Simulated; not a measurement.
System: interstitial (added H) in GaP.

Structure:
```xyz
2
Lattice="0.0000 2.7526 2.7526 2.7526 0.0000 2.7526 2.7526 2.7526 0.0000" Properties=species:S:1:pos:R:3 pbc="T T T"
Ga    0.0000    0.0000    0.0000
P     1.3763    1.3763    1.3763
```

One of the inputs:
```
crystal:
  lattice:
    - [0.0, 5.5051169748, -5.5051169748]
    - [5.5051169748, 5.5051169748, 0.0]
    - [5.5051169748, 0.0, -5.5051169748]
  atoms:
    - { symbol: Ga, position: [0.4993324828, 0.4993324828, 0.0006675172] }
    - { symbol: Ga, position: [0.4993324828, 0.0006675172, 0.0006675172] }
    - { symbol: Ga, position: [1.0006675172, 0.4993324828, 0.0006675172] }
    - { symbol: Ga, position: [1.0, 0.0, 0.0] }
    - { symbol: Ga, position: [0.5, 0.5, 0.5] }
    - { symbol: Ga, position: [0.4993324828, 0.0006675172, 0.4993324828] }
    - { symbol: Ga, position: [1.0006675172, 0.4993324828, 0.4993324828] }
    - { symbol: Ga, position: [1.0006675172, 0.0006675172, 0.4993324828] }
    - { symbol: P, position: [0.3750173769, 0.3750173769, 0.3750173769] }
    - { symbol: P, position: [0.3750173769, 0.8749478694, 0.3750173769] }
    - { symbol: P, position: [0.8749478694, 0.3750173769, 0.3750173769] }
    - { symbol: P, position: [0.8729723368, 0.8729723368, 0.3810829896] }
    - { symbol: P, position: [0.3750173769, 0.3750173769, 0.8749478694] }
    - { symbol: P, position: [0.3810829896, 0.8729723368, 0.8729723368] }
    - { symbol: P, position: [0.8729723368, 0.3810829896, 0.8729723368] }
    - { symbol: P, position: [0.8729723368, 0.8729723368, 0.8729723368] }
    - { symbol: H, position: [0.75, 0.75, 0.75] }
  host:
    lattice:
      - [0.0, 2.7525584874, 2.7525584874]
      - [2.7525584874, 0.0, 2.7525584874]
      - [2.7525584874, 2.7525584874, 0.0]
    atoms:
      - { symbol: Ga, position: [0.0, 0.0, 0.0] }
      - { symbol: P, position: [0.25, 0.25, 0.25] }
total_charge: -1
basis:
  ecutwfc: 420
  xc_grid: 2
kpoints:
  mp_grid: { grid: [2, 2, 2], shift: [0.0, 0.0, 0.0] }
hamiltonian:
  xc: pbe
scf:
  occupations: { method: gaussian, width: 0.01 }
output:
  forces: true
  stress: false
  eigenvalues: true
  charged_corrections:
    defect_position: [0.75, 0.75, 0.75]
    epsilon: [[12.8535, 0.0, 0.0], [0.0, 12.8535, 0.0], [0.0, 0.0, 12.8535]]
  write_density: true
  write_potential: true
  elf: true
  volumetric_format: npy
relax:
  adjacent_minimum: "off"
  f_tol: 0.025
  max_steps: 45
```

Launched with:
```bash
dft run input.yaml --threads 4 --pin off --max-ram 8192MiB --backend cpu --events-out ev --progress --plain --runs-dir out
```

How it was computed, with an electronic-structure code: charge states of a point defect in a periodic supercell, each relaxed, energies over the elements' standard states with the Fermi level at the host's valence band top, point-charge and potential alignment terms added, no band filling term, levels over that top; plane waves with PAW datasets; energies extrapolated to zero smearing. Level: PBE, allowed.

host atoms in supercell 16; wave cutoff 420 eV; k mesh 2×2×2; occupations Gaussian; smearing width 0.01 eV; k shift (0, 0, 0) (mesh steps); start displacement 0 Å; defect kind interstitial; added element H; defect place (0.5, 0.5, 0.5) (fraction of the host cell vector); host gap 1.583 eV; static dielectric xx yy zz (12.85, 12.85, 12.85).

Describe the result: the formation energy of each charge state against the Fermi level.

The stable charge changes at 0.84 eV (0/−1) above the valence band top. Of the charges run, the lowest is 0 at the valence band top, 0 at mid-gap and −1 at the conduction band bottom, 1.58 eV higher. With the Fermi level at mid-gap the formation energy is 2.1 eV against the elements' standard states.

```json
{"charge": "+1", "formation energy with the Fermi level at the valence band top (eV)": "2.16"}
{"charge": "0", "formation energy with the Fermi level at the valence band top (eV)": "2.11"}
{"charge": "-1", "formation energy with the Fermi level at the valence band top (eV)": "2.95"}
```

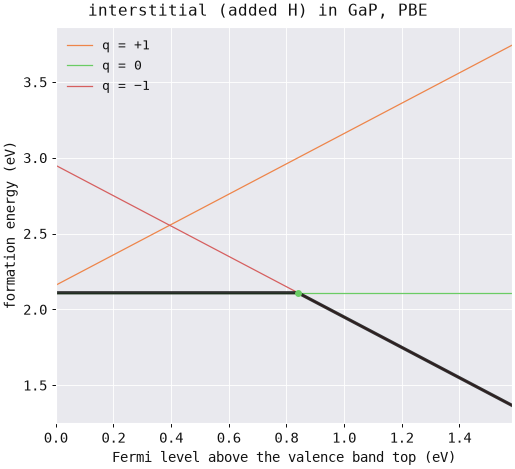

The thick line follows the lowest charge state; the axis spans the host's computed gap.

Note: a crossing between the sampled k points may be missed; charged cell in a neutralising background; coarse k mesh; fractional moment from partly filled bands; narrow smearing for a metal; potential alignment in doubt; small supercell; symmetry that the supercell leaves at the site kept.

Wall time of the runs: PBE single point (16 atoms), 1.6 s; PBE relaxation (3 runs, 17 atoms), 6.6 to 17 s each. They ran on 4 threads of Arm Neoverse V1. Each time covers all that its run computed. The machines were shared, so the times are rough. The program was a development build.
